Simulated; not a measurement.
System: ZnSe.

```cif
data_structure
_symmetry_space_group_name_H-M 'P 1'
_symmetry_Int_Tables_number 1
_cell_length_a 3.7295
_cell_length_b 3.7295
_cell_length_c 5.9547
_cell_angle_alpha 90.000
_cell_angle_beta 90.000
_cell_angle_gamma 90.000
_cell_volume 82.82
loop_
_atom_site_label
_atom_site_type_symbol
_atom_site_fract_x
_atom_site_fract_y
_atom_site_fract_z
_atom_site_occupancy
Zn1 Zn 0.00000 0.00000 0.00000 1
Zn2 Zn 0.50000 0.50000 0.50000 1
Se1 Se 0.50000 0.00000 0.25000 1
Se2 Se 0.00000 0.50000 0.75000 1
```

Space group I-4m2; computed pressure about 3 GPa in this cell; PAW files of the earlier set (soft_1).

Level of theory: DFT LDA, scalar-relativistic, plane waves, PAW.

Q: What can the converged valence pseudo-density and electron localisation function tell about the bonding?

A: Zn–Se (2.39 Å): ρ is about 0.52 e/Å³ halfway; the ELF is about 0.60 at the midpoint.

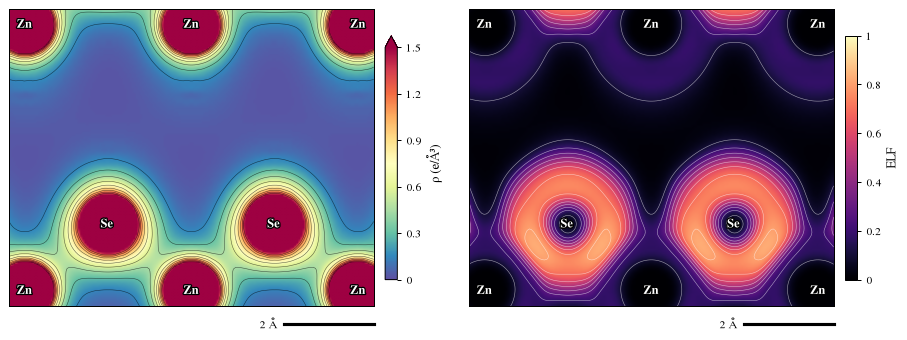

Computed valence pseudo-density and electron localisation function on the (010) plane of the conventional cell, in this order. 

In a PAW calculation such maps are meaningful between the atoms, not at the nuclei.

The LDA single point behind this (2 atoms in its input) took 7.6 s of wall time on one thread of Intel Xeon 6975P-C (Granite Rapids), with a peak memory of 0.42 GiB. The command was `dft run input.yaml --threads 1 --pin off --max-ram 2048MiB --backend cpu --events-out ev --progress --plain --runs-dir out`. The host was shared, so the time is rough. The program was a development build.
